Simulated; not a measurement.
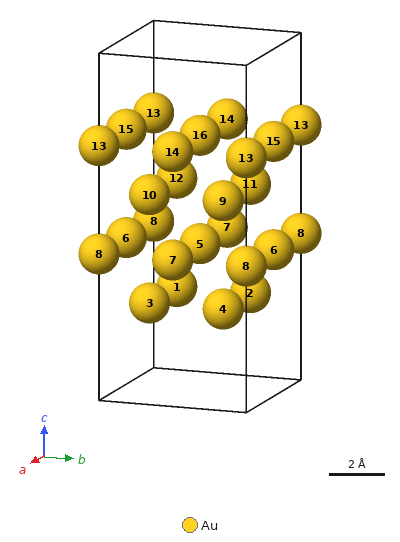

*The input geometry (spheres-only view of the cell of the calculation, with the vacuum cut short, seen slightly off an axis; atoms are numbered from 1 in the order of the input). An atom can appear more than once, as a periodic image.*

**Geometry relaxation of Au (part 1 of 2)**

- system: Au (slab, 16 atoms in the cell)
- method: DFT PBE+D3(BJ), scalar-relativistic, plane waves, PAW, no spin polarisation

The structure derives from an entry of the Crystallography Open Database. The input holds or restrains some coordinates. It belongs to a series of runs on one base structure; here: clean slab, lower planes held. Figures and captions count atoms from 1; the log counts them from 0 in places.

Input file
```yaml
crystal:
  lattice:
    - [5.8027911561, 0.0, 0.0]
    - [0.0, 5.8027911561, 0.0]
    - [0.0, 0.0, 22.1547894644]
  atoms:
    - { symbol: Au, position: [0.25, 0.25, 0.3610957357] }
    - { symbol: Au, position: [0.25, 0.75, 0.3610957357] }
    - { symbol: Au, position: [0.75, 0.25, 0.3610957357] }
    - { symbol: Au, position: [0.75, 0.75, 0.3610957357] }
    - { symbol: Au, position: [0.5, 0.5, 0.4536985786] }
    - { symbol: Au, position: [0.5, 0.0, 0.4536985786] }
    - { symbol: Au, position: [0.0, 0.5, 0.4536985786] }
    - { symbol: Au, position: [0.0, 0.0, 0.4536985786] }
    - { symbol: Au, position: [0.75, 0.75, 0.5463014214] }
    - { symbol: Au, position: [0.75, 0.25, 0.5463014214] }
    - { symbol: Au, position: [0.25, 0.75, 0.5463014214] }
    - { symbol: Au, position: [0.25, 0.25, 0.5463014214] }
    - { symbol: Au, position: [0.0, 0.0, 0.6389042643] }
    - { symbol: Au, position: [0.0, 0.5, 0.6389042643] }
    - { symbol: Au, position: [0.5, 0.0, 0.6389042643] }
    - { symbol: Au, position: [0.5, 0.5, 0.6389042643] }
basis:
  ecutwfc: 420
kpoints:
  mp_grid: { grid: [3, 3, 1] }
hamiltonian:
  xc: pbe
  dispersion: d3bj
scf:
  occupations: { method: gaussian, width: 0.1 }
output:
  forces: true
  eigenvalues: true
  write_density: true
  write_potential: true
  elf: true
  volumetric_format: npy
relax:
  adjacent_minimum: "off"
  f_tol: 0.03
  max_steps: 70
  constraints: [{ sites: [0, 1, 2, 3, 4, 5, 6, 7] }]
efield:
  axis: 3
  dipole_correction: true
  ramp_width: 0.04
```

Launched with:
```bash
dft run input.yaml --threads 4 --pin off --max-ram 12288MiB --backend cpu --events-out ev --progress --plain --runs-dir out
```

What the program printed
```
Engine: dft, x86_64-unknown-linux-gnu
Pseudopotentials: kind: paw
Pseudopotential: Au, paw, valence charge 19, recommended cutoff 420 eV (normal), Au.paw
Functional definition: PBE
  parameter kappa = 0.804
  parameter beta = 0.06672455060314922
  exchange = pbe_x(kappa = kappa, mu = beta*pi^2/3)
  correlation = pbe_c(beta = beta)
Crystal: 16 atoms, lattice volume = 746.005 Å³
Basis set: ecut = 420 eV, 14591 PW (Γ), exchange–correlation on 80×80×300 points (8 copies of the dense FFT grid, shifted against one another)
Bands: 183, of which v1, the nominal top of the filled ones, is band 152 counted from 1 (151 counted from 0)
Symmetry: 32 space group operations
k-points: 3 of 9
Non-local potential: Au, projectors of the file, l = 0: 3, l = 1: 2, l = 2: 2, l = 3: 1
PAW form: soft (Blöchl's): semilocal exchange-correlation on the pseudo side does not see the compensation charge
PAW one-centre angular grid: Au, 590 points (default); XC on 64 Gauss nodes
Initial density: superposition of atomic densities (neutral atoms: chi_scale 0, normalization atom), corrected by the library's trained network
Initial wavefunctions: pseudopotential atomic-orbital guess
Functional: x = pbe(κ = 0.804, μ = 0.2195149727645171), c = pbe(β = 0.06672455060314922)
SCF iter   1: F=—  HF=-210392.729591 eV  |F-HF|=—  |Δ(HF+E_count)|=         —  Δρ=3.44e-3  dr2=9.93e-1  ethr=1.77e-3  p=0.000 e·Å  D=1.50e-13 V/Å  ΔV_dip=-0.00 eV  dr2_dipole=6.38e-8  V_vac-E_F(+/−)=4.55/4.55 eV  ⟨swp⟩=7.0  Hψ=2281  notcnv=0  defer=23
efield: sawtooth ramp at fractional position 0.9800 (placed from the atoms, in the widest stretch of the axis that holds none; the zero of the levels goes with the place), width 0.0400; the density the first Hamiltonian is built on has a dipole p = 0.000 e·Å; the dipole correction subtracts the counter field D = 1.50e-13 V/Å, which shifts the + side's vacuum level by -0.00 eV against the − side's; the planar-averaged density in the ramp window peaks in size at 2.7e-5 e/Å³
preconditioner: auto → LDOS  [insulator: Δε(μ)=0.102 eV  Ē_g=8.617 eV  σ=0.100 eV  W_gap=0.51  n_scr=156 (ndim 8)  ℏωp=18.0 eV  f_vac=0.572  D(μ)=10.99/eV (n_scr^D=58)  ε∞_Penn≈5.4  β→1.0]
SCF iter   2: F=—  HF=-210392.685086 eV  |F-HF|=—  |Δ(HF+E_count)|=   4.45e-2  Δρ=2.85e-3  dr2=1.51e-1  ethr=3.27e-4  p=0.000 e·Å  D=1.99e-5 V/Å  ΔV_dip=-0.00 eV  dr2_dipole=1.21e-7  V_vac-E_F(+/−)=4.81/4.81 eV  ⟨swp⟩=2.7  Hψ=810  notcnv=0  defer=55
SCF iter   3: F=—  HF=-210392.671620 eV  |F-HF|=—  |Δ(HF+E_count)|=   1.35e-2  Δρ=1.41e-3  dr2=9.70e-2  ethr=4.98e-5  p=0.000 e·Å  D=5.46e-6 V/Å  ΔV_dip=-0.00 eV  dr2_dipole=8.25e-10  V_vac-E_F(+/−)=4.82/4.82 eV  ⟨swp⟩=2.0  Hψ=745  notcnv=0  defer=55
SCF iter   4: F=—  HF=-210392.659599 eV  |F-HF|=—  |Δ(HF+E_count)|=   1.20e-2  Δρ=3.81e-4  dr2=1.35e-3  ethr=3.19e-5  p=0.000 e·Å  D=3.21e-6 V/Å  ΔV_dip=-0.00 eV  dr2_dipole=1.42e-9  V_vac-E_F(+/−)=4.91/4.91 eV  ⟨swp⟩=2.0  Hψ=715  notcnv=0  defer=55
SCF iter   5: F=—  HF=-210392.658661 eV  |F-HF|=—  |Δ(HF+E_count)|=   9.37e-4  Δρ=1.34e-4  dr2=1.38e-4  ethr=4.45e-7  p=0.000 e·Å  D=2.40e-6 V/Å  ΔV_dip=-0.00 eV  dr2_dipole=2.93e-9  V_vac-E_F(+/−)=4.91/4.91 eV  ⟨swp⟩=3.0  Hψ=880  notcnv=0  defer=55
SCF iter   6: F=-210392.658712 eV  HF=-210392.658698 eV  |F-HF|=1.35e-5  |Δ(HF+E_count)|=   3.68e-5  Δρ=4.07e-5  dr2=9.62e-6  ethr=7.40e-9  p=0.000 e·Å  D=1.21e-6 V/Å  ΔV_dip=-0.00 eV  dr2_dipole=1.08e-9  V_vac-E_F(+/−)=4.91/4.91 eV  ⟨swp⟩=25.3  Hψ=6063  notcnv=0
SCF 1 converged in 6 iterations: F = -210392.658712 eV  dr2 = 9.62e-6
  greatest PAW one-centre occupation: 1.000 electrons in one spin orbital (limit 2), on the Au atom at site 11 (counted from 0), in its partial waves of l = 0
relax step   1: F+E_penalty+E_count = -210392.65871183 eV  Δ(F+E_penalty+E_count) = +0.000e0 eV  max|allowed force component| = 1.149e-1 eV/Å  Δτ_max = 0.0000 Å  (6 SCF iters, dr2 threshold 2.25e-5 eV, accepted)
Initial density: handed on by an earlier stage of this run
Initial wavefunctions: those handed on with the density
iter 1 solved again at ethr=3.68e-5 eV; its pass at ethr=3.10e-3 eV (dr2=1.12e-1 eV) is discarded
SCF iter   1: F=—  HF=-210392.675348 eV  |F-HF|=—  |Δ(HF+E_count)|=         —  Δρ=3.34e-3  dr2=1.04e-1  ethr=3.68e-5  p=0.000 e·Å  D=5.89e-6 V/Å  ΔV_dip=-0.00 eV  dr2_dipole=9.23e-3  V_vac-E_F(+/−)=4.91/4.91 eV  ⟨swp⟩=2.0  Hψ=2021  notcnv=0  defer=61
efield: sawtooth ramp at fractional position 0.9800 (handed on by an earlier solve), width 0.0400; the density the first Hamiltonian is built on has a dipole p = 0.000 e·Å; the dipole correction subtracts the counter field D = 5.89e-6 V/Å, which shifts the + side's vacuum level by -0.00 eV against the − side's; the planar-averaged density in the ramp window peaks in size at 2.4e-5 e/Å³
preconditioner: auto → LDOS  [metal: Δε(μ)=0.023 eV  Ē_g=8.654 eV  σ=0.100 eV  W_gap=0.13  n_scr=156 (ndim 8)  ℏωp=18.0 eV  f_vac=0.569  D(μ)=13.82/eV (n_scr^D=84)  β→1.0]
SCF iter   2: F=—  HF=-210392.670455 eV  |F-HF|=—  |Δ(HF+E_count)|=   4.89e-3  Δρ=2.39e-3  dr2=7.59e-2  ethr=3.42e-5  p=0.009 e·Å  D=2.11e-3 V/Å  ΔV_dip=-0.05 eV  dr2_dipole=1.29e-2  V_vac-E_F(+/−)=4.87/4.91 eV  ⟨swp⟩=2.3  Hψ=893  notcnv=0  defer=61
SCF iter   3: F=—  HF=-210392.652057 eV  |F-HF|=—  |Δ(HF+E_count)|=   1.84e-2  Δρ=4.49e-4  dr2=2.34e-3  ethr=2.50e-5  p=0.002 e·Å  D=3.78e-4 V/Å  ΔV_dip=-0.01 eV  dr2_dipole=4.27e-4  V_vac-E_F(+/−)=4.90/4.91 eV  ⟨swp⟩=2.0  Hψ=820  notcnv=0  defer=61
SCF iter   4: F=—  HF=-210392.651872 eV  |F-HF|=—  |Δ(HF+E_count)|=   1.85e-4  Δρ=1.56e-4  dr2=6.28e-4  ethr=7.70e-7  p=0.002 e·Å  D=4.32e-4 V/Å  ΔV_dip=-0.01 eV  dr2_dipole=3.04e-4  V_vac-E_F(+/−)=4.90/4.91 eV  ⟨swp⟩=2.7  Hψ=812  notcnv=0  defer=61
SCF iter   5: F=—  HF=-210392.651846 eV  |F-HF|=—  |Δ(HF+E_count)|=   2.50e-5  Δρ=7.82e-5  dr2=2.58e-4  ethr=2.07e-7  p=0.001 e·Å  D=1.49e-4 V/Å  ΔV_dip=-0.00 eV  dr2_dipole=1.30e-4  V_vac-E_F(+/−)=4.90/4.91 eV  ⟨swp⟩=2.0  Hψ=679  notcnv=0  defer=61
SCF iter   6: F=—  HF=-210392.651723 eV  |F-HF|=—  |Δ(HF+E_count)|=   1.23e-4  Δρ=1.87e-5  dr2=2.24e-5  ethr=8.48e-8  p=-0.000 e·Å  D=-4.10e-5 V/Å  ΔV_dip=0.00 eV  dr2_dipole=1.30e-5  V_vac-E_F(+/−)=4.91/4.90 eV  ⟨swp⟩=2.3  Hψ=659  notcnv=0  defer=61
SCF iter   7: F=—  HF=-210392.651004 eV  |F-HF|=—  |Δ(HF+E_count)|=   7.19e-4  Δρ=9.77e-6  dr2=1.26e-6  ethr=7.38e-9  p=-0.001 e·Å  D=-1.24e-4 V/Å  ΔV_dip=0.00 eV  dr2_dipole=4.95e-7  V_vac-E_F(+/−)=4.91/4.90 eV  ⟨swp⟩=1.7  Hψ=725  notcnv=0  defer=62
iter 8 did not close the SCF: its close was put off until two iterations running show no level that it waits for move by more than its bar (scf_convergence_deferred on its scf_iter line)
SCF iter   8: F=-210392.651006 eV  HF=-210392.651006 eV  |F-HF|=1.16e-7  |Δ(HF+E_count)|=   1.33e-6  Δρ=3.23e-6  dr2=9.35e-8  ethr=3.29e-11  p=-0.001 e·Å  D=-1.47e-4 V/Å  ΔV_dip=0.00 eV  dr2_dipole=4.78e-10  V_vac-E_F(+/−)=4.91/4.90 eV  ⟨swp⟩=20.3  Hψ=5097  notcnv=0
iter 9 did not close the SCF: its close was put off until two iterations running show no level that it waits for move by more than its bar (scf_convergence_deferred on its scf_iter line)
SCF iter   9: F=-210392.651006 eV  HF=-210392.651006 eV  |F-HF|=1.30e-8  |Δ(HF+E_count)|=   1.39e-7  Δρ=1.26e-6  dr2=1.86e-8  ethr=3.08e-11  p=-0.001 e·Å  D=-1.50e-4 V/Å  ΔV_dip=0.00 eV  dr2_dipole=6.32e-10  V_vac-E_F(+/−)=4.91/4.90 eV  ⟨swp⟩=12.3  Hψ=4046  notcnv=0
SCF iter  10: F=-210392.651006 eV  HF=-210392.651006 eV  |F-HF|=5.94e-9  |Δ(HF+E_count)|=   1.71e-8  Δρ=4.86e-7  dr2=2.68e-9  ethr=6.12e-12  p=-0.001 e·Å  D=-1.50e-4 V/Å  ΔV_dip=0.00 eV  dr2_dipole=4.32e-10  V_vac-E_F(+/−)=4.91/4.90 eV  ⟨swp⟩=10.3  Hψ=3756  notcnv=0
SCF 2 converged in 10 iterations: F = -210392.651006 eV  dr2 = 2.68e-9
relax step   2: F+E_penalty+E_count = -210392.65100594 eV  Δ(F+E_penalty+E_count) = +7.706e-3 eV  max|allowed force component| = 1.887e-1 eV/Å  Δτ_max = 0.0950 Å  (10 SCF iters, rejected (line search))
SCF iter   1: F=—  HF=-210392.678272 eV  |F-HF|=—  |Δ(HF+E_count)|=         —  Δρ=1.96e-3  dr2=3.54e-2  ethr=1.18e-4  p=-0.001 e·Å  D=-1.53e-4 V/Å  ΔV_dip=0.00 eV  dr2_dipole=1.52e-3  V_vac-E_F(+/−)=4.90/4.90 eV  ⟨swp⟩=5.0  Hψ=1385  notcnv=0  defer=67
efield: sawtooth ramp at fractional position 0.9800 (handed on by an earlier solve), width 0.0400; the density the first Hamiltonian is built on has a dipole p = -0.001 e·Å; the dipole correction subtracts the counter field D = -1.53e-4 V/Å, which shifts the + side's vacuum level by +0.00 eV against the − side's; the planar-averaged density in the ramp window peaks in size at 2.9e-5 e/Å³
preconditioner: auto → LDOS  [metal: Δε(μ)=0.089 eV  Ē_g=8.704 eV  σ=0.100 eV  W_gap=0.45  n_scr=156 (ndim 8)  ℏωp=18.0 eV  f_vac=0.570  D(μ)=12.69/eV (n_scr^D=76)  β→1.0]
SCF iter   2: F=—  HF=-210392.677738 eV  |F-HF|=—  |Δ(HF+E_count)|=   5.34e-4  Δρ=1.55e-3  dr2=2.96e-2  ethr=1.16e-5  p=-0.006 e·Å  D=-1.46e-3 V/Å  ΔV_dip=0.03 eV  dr2_dipole=3.96e-3  V_vac-E_F(+/−)=4.94/4.90 eV  ⟨swp⟩=2.0  Hψ=1028  notcnv=0  defer=69
SCF iter   3: F=—  HF=-210392.670422 eV  |F-HF|=—  |Δ(HF+E_count)|=   7.32e-3  Δρ=2.60e-4  dr2=6.41e-4  ethr=9.73e-6  p=-0.001 e·Å  D=-3.41e-4 V/Å  ΔV_dip=0.01 eV  dr2_dipole=5.22e-5  V_vac-E_F(+/−)=4.91/4.90 eV  ⟨swp⟩=2.0  Hψ=809  notcnv=0  defer=69
SCF iter   4: F=—  HF=-210392.670355 eV  |F-HF|=—  |Δ(HF+E_count)|=   6.67e-5  Δρ=9.39e-5  dr2=1.50e-4  ethr=2.11e-7  p=-0.002 e·Å  D=-3.68e-4 V/Å  ΔV_dip=0.01 eV  dr2_dipole=4.43e-5  V_vac-E_F(+/−)=4.91/4.91 eV  ⟨swp⟩=3.0  Hψ=947  notcnv=0  defer=69
SCF iter   5: F=—  HF=-210392.670328 eV  |F-HF|=—  |Δ(HF+E_count)|=   2.73e-5  Δρ=3.54e-5  dr2=4.48e-5  ethr=4.95e-8  p=-0.001 e·Å  D=-2.51e-4 V/Å  ΔV_dip=0.01 eV  dr2_dipole=1.93e-5  V_vac-E_F(+/−)=4.91/4.91 eV  ⟨swp⟩=2.0  Hψ=659  notcnv=0  defer=69
SCF iter   6: F=—  HF=-210392.669442 eV  |F-HF|=—  |Δ(HF+E_count)|=   8.86e-4  Δρ=1.03e-5  dr2=5.23e-6  ethr=1.47e-8  p=-0.001 e·Å  D=-1.57e-4 V/Å  ΔV_dip=0.00 eV  dr2_dipole=2.22e-6  V_vac-E_F(+/−)=4.91/4.91 eV  ⟨swp⟩=2.3  Hψ=733  notcnv=0  defer=69
SCF iter   7: F=—  HF=-210392.669441 eV  |F-HF|=—  |Δ(HF+E_count)|=   6.68e-7  Δρ=4.91e-6  dr2=2.39e-7  ethr=1.72e-9  p=-0.000 e·Å  D=-1.17e-4 V/Å  ΔV_dip=0.00 eV  dr2_dipole=5.69e-8  V_vac-E_F(+/−)=4.91/4.91 eV  ⟨swp⟩=2.0  Hψ=725  notcnv=0  defer=69
SCF iter   8: F=-210392.669442 eV  HF=-210392.669442 eV  |F-HF|=7.28e-10  |Δ(HF+E_count)|=   6.54e-7  Δρ=1.51e-6  dr2=5.57e-8  ethr=3.29e-11  p=-0.000 e·Å  D=-1.10e-4 V/Å  ΔV_dip=0.00 eV  dr2_dipole=9.88e-9  V_vac-E_F(+/−)=4.91/4.91 eV  ⟨swp⟩=21.3  Hψ=4688  notcnv=0
SCF 3 converged in 8 iterations: F = -210392.669442 eV  dr2 = 5.57e-8
relax step   3: F+E_penalty+E_count = -210392.66944199 eV  Δ(F+E_penalty+E_count) = -1.073e-2 eV  max|allowed force component| = 9.074e-3 eV/Å  Δτ_max = 0.0410 Å  (8 SCF iters, accepted)
```

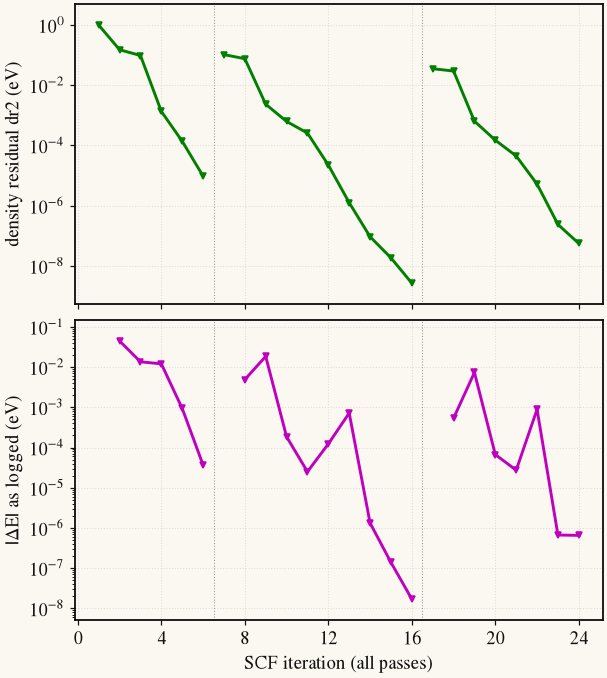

*Convergence of the self-consistent field: density residual dr2 and size of the energy change against the SCF iteration. The dotted lines part the SCF passes of the relaxation: geometry steps, rejected trials and re-solves on a re-selected basis.*

The passes take 6, 10 and 8 iterations.

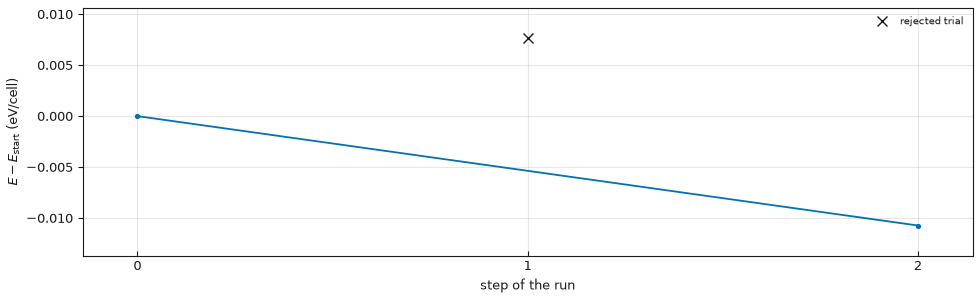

*Progress of the restrained relaxation, step by step (the first geometry is step 0 here and step 1 in the log).*

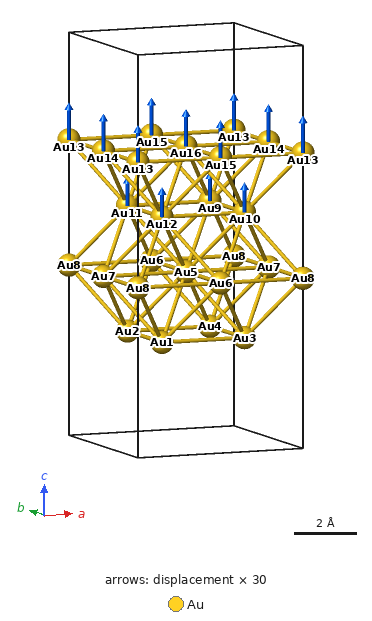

*The starting structure with the displacements as blue arrows, magnified 30 times (ball-and-stick view of the cell of the calculation, with the vacuum cut short, seen slightly off an axis).*

The largest moves, 0.041 Å, are those of Au13, Au14, Au15 and Au16. The lattice vectors keep their values. Distances before and after: Au5–Au10 2.901 → 2.925 Å, Au10–Au13 2.901 → 2.907 Å. The energy falls by 10.7 meV per cell of the calculation in 2 geometry steps. The largest force component left free by the constraints goes from 0.11 to 0.0091 eV/Å. The line search rejected the trial step at point 1 (counted from 0) and went back. (Atoms are counted from 1 in the order of the input.)

```
WARN: The output density's exchange-correlation potential varies sharply where the density is thin. Do not read a vacuum level from v_tot or v_xc, or from such a field of the output density. On a cell that repeats whose density bears no net charge and no dipole along the vacuum's axis use v_es (v_loc + v_h of the components); under efield.dipole_correction with no amplitude use v_es + v_field, which holds any external_charges[].barrier, or the levels of the report's work_function block, which leave it out; under a non-zero efield.amplitude the vacuum is tilted and has no level; on a cell that repeats and bears such a dipole with no correction it is tilted too, and efield.dipole_correction with no amplitude gives each side of its ramp a level where efield: is served; in a cell that repeats whose density bears a net charge (total_charge, or a fill off its count) it is curved and has none; of a slab under crystal.periodic whose density bears no net charge use v_es, which has a level on each side, short of where the two are joined; of another it falls or rises all the way out and has none; of a slab beside external_charges read slab_vacuum_level instead, which it has where they leave it neutral. The grid or the basis barely resolves most such structure, and the values can differ between equally converged runs; as a rule a tighter scf.convergence.dr2_threshold does not remove it. Where the density itself ripples (under the LDA too) a higher basis.ecutwfc lessens it. The files hold the spikes' plane waves up to the density's cutoff. Files: v_tot_of_output_density and the like, and their columns of v_z.tsv (output.write_potential); v_xc_of_output_density and the like, and their columns of v_comp_z.tsv (output.write_potential_components). Measured: with its Gaussian average of σ = 0.25 Å subtracted twice, the exchange-correlation potential is over 0.1 eV at 24 of the grid points where the equally averaged density (valence and model cores) is under 1e-3 e/Å³, and 0.152 eV at the most among them, at an averaged density of 1.3e-8 e/Å³. The input density's (outcome.potential() and, of a run that writes arrays, v_tot and v_xc) is over 0.1 eV, so measured, at 4 points of its own thin density, 0.110 eV at the most. See output.write_potential in the manual, Limitations
SCF converged after 8 iterations
Free energy (F): -210392.669442 eV
Harris-Foulkes:  -210392.669442 eV  (|F-HF|=7.28e-10)
Internal energy: -210392.603727 eV  (E = F + TS)
E sigma→0 (E₀):  -210392.636585 eV
Entropy (-TS):   -0.065715 eV (-4.107 meV/atom)
Fermi energy:    4.446018 eV
Dipole field:    D = -0.000041 V/Å  (p = -0.000167 e·Å, saw-weighted, corrected)
Work function:   Φ+ = 4.9090 eV   Φ− = 4.9081 eV
Levels:          The Fermi level and band energies are counted from a zero that moves with the ramp; work functions are not
--- Per-component energies (eV) ---
  E_band       = -8173.086858
  E_kinetic    = 9666.943335
  E_local      = -397202.304480  (includes V_loc(G=0)·N_el)
  E_nonlocal   = 1190.957130
  E_hartree    = 194175.071726
  E_xc         = -3637.424010
  E_vxc        = -4388.384824  (∫ρ·V_xc dr)
  E_paw        = -155310.256870  (= ΣΔE_a)
  E_vpaw       = -5790.557142  (= ΣTr[D̂ρ^β])
  E_aug_tail   = 0.023154  (compensation charges beyond the density's cutoff)
  E_efield     = 0.000000  (sawtooth field / dipole correction)
  E_vefield    = 0.000228  (∫n·V_field dr)
  E_ewald      = 140731.900957
  E_disp       = -7.514670  (pairwise vdW)
  E_smearing   = -0.065715  (= −TS)
  E_closure    = -0.000000  (closes the sum)
  Σ components = -210392.669442   (vs F -210392.669442, Δ=0.00e0)
```

A run of the PBE+D3(BJ) relaxation behind this (16 atoms in its input) took 25 s of wall time on 4 threads of Intel Xeon 6975P-C (Granite Rapids), with a peak memory of 1.9 GiB. The host was shared, and the program was a development build.
